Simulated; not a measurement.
Start from this file.

Space group Pnma (No. 62). a = 11.194 Å, b = 3.880 Å, c = 4.534 Å, α = 90.00°, β = 90.00°, γ = 90.00°
```json
{"atom": "Ge", "site": "4c", "symmetry": ".m.", "x": "0.1267", "y": "0.2500", "z": "0.1207"}
{"atom": "Se", "site": "4c", "symmetry": ".m.", "x": "0.8526", "y": "0.2500", "z": "0.4993"}
```

Q: What does this file describe?

A: Its composition is GeSe. Its lattice is primitive orthorhombic, its space group Pnma (No. 62). The cell has 8 atoms, namely 4 Ge, 4 Se. About every Ge there are three Se in a trigonal pyramidal arrangement at 2.59 to 2.60 Å. The coordination shell of Se holds three Ge in a trigonal pyramidal arrangement at 2.59 to 2.60 Å. The contacts within bonding distance build GeSe layers parallel to (100).

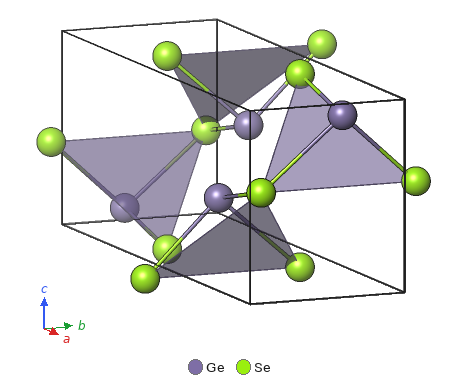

The figure gives a polyhedral picture of the atoms, viewed slightly off an axis. Lines trace the edges of the conventional unit cell. A few atoms beyond the faces are included.

The model was built from a structure listed in the Materials Project. Earlier steps of the study, as a rule a relaxation of our own, may have changed the cell and positions, so they can lie some per cent off the listed ones. It went into a calculation with the program.

Cost: a run of the calculation behind this (8 atoms in its input) took 74 s of wall time on 4 threads of Arm Neoverse V1, with a peak memory of 0.98 GiB. Launch command: `dft run input.yaml --threads 4 --pin off --max-ram 10240MiB --backend cpu --events-out ev --progress --plain --runs-dir out`. The host was shared with other jobs. The program was a development build.
